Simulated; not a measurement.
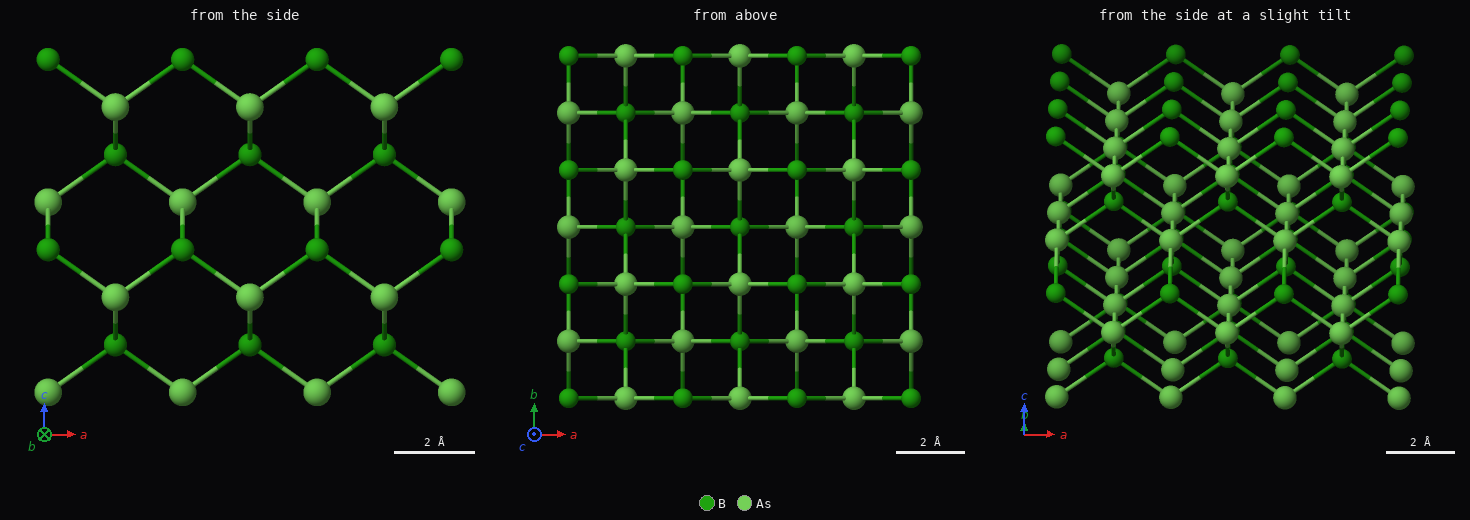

A ball-and-stick picture of a periodic slab, seen from the side, from above and from the side at a slight tilt. The surface normal points up in side views; the vacuum is left out. 3×3 cells are drawn in the plane, with atoms at the edges repeated.

The cell holds 4 B, 4 As.

**Which atoms form the outer planes?**

The top face ends in B, the bottom face in As. The faces differ, so the slab can carry a dipole.

**Read the thickness off the scale bar.**

About 8 Å from the lowest to the highest atom.

**Give the sequence of planes from the top.**

Eight planes: B / As / B / As / B / As / B / As.

It goes back to a structure as deposited in the Crystallography Open Database. The crystal was then opened or pressed together across a cut. It went into a calculation with the program.

At this level of theory the run's own cell isn't at rest (forces up to 1.4 eV/Å), so its distances can differ from those at equilibrium, the more so the softer the solid.

Timing: the PBE single point behind this (8 atoms in its input) took 16 s of wall time on 2 threads of Intel Xeon Platinum 8375C (Ice Lake), with a peak memory of 0.62 GiB. The host was shared, and the program was a development build.
